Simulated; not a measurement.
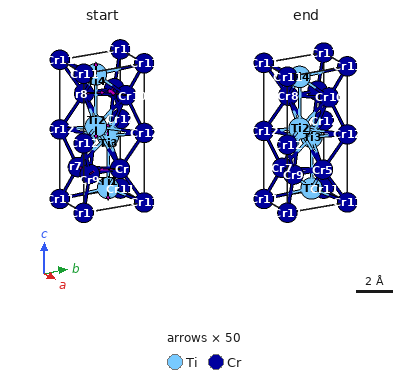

The structure of a crystal of TiCr2 (set up in P6_3/mmc) before (left) and after (right) a relaxation, at one scale. The purple arrows give the displacements (the part carried along by the change of the cell is left out), magnified 50 times.

A ball-and-stick model of the cell of the calculation, seen slightly off an axis.

Level of theory: DFT PBE, scalar-relativistic, plane waves, PAW. Set-up: plane-wave cutoff 420 eV; k-point mesh 12 × 12 × 6; occupations gaussian; smearing width 0.1 eV; no spin polarisation; cell and atoms relaxed; force threshold 0.01 eV/Å; at most 80 steps.

Describe what moved and what it gained.

Answer. After 4 accepted moves (5 points after the start) the energy has fallen by 19.4 meV per atom. Largest force component: 0.58 eV/Å at the start, 0.00057 eV/Å at the end. Pressure: −7.49 GPa at the start and 0.01 GPa at the end. The SCF was repeated once at an unchanged geometry on a basis and grid sized afresh for the cell, which shifted the energy by 0.2 meV per atom at most. The largest moves relative to the cell, 0.025 Å, are those of Cr atoms. Largest moves by element: Cr 0.025 Å, Ti 0.015 Å. The volume changes by −4.2 %, with a = b 4.932 → 4.881 Å (−1.0 %), c 8.005 → 7.828 Å (−2.2 %). Among the contacts that change: Cr–Ti 2.877 → 2.796 Å, Cr–Cr 2.461 → 2.392 Å, Ti–Ti 3.018 → 2.973 Å, Ti–Ti 3.002 → 2.966 Å. The space group stays P6_3/mmc (No. 194). Cost: 7.7 min on 2 threads of Arm Neoverse N1, with other jobs on the host, peak memory 1.2 GiB.

Limits of the set-up: an element that often carries a moment was run without spin polarisation.
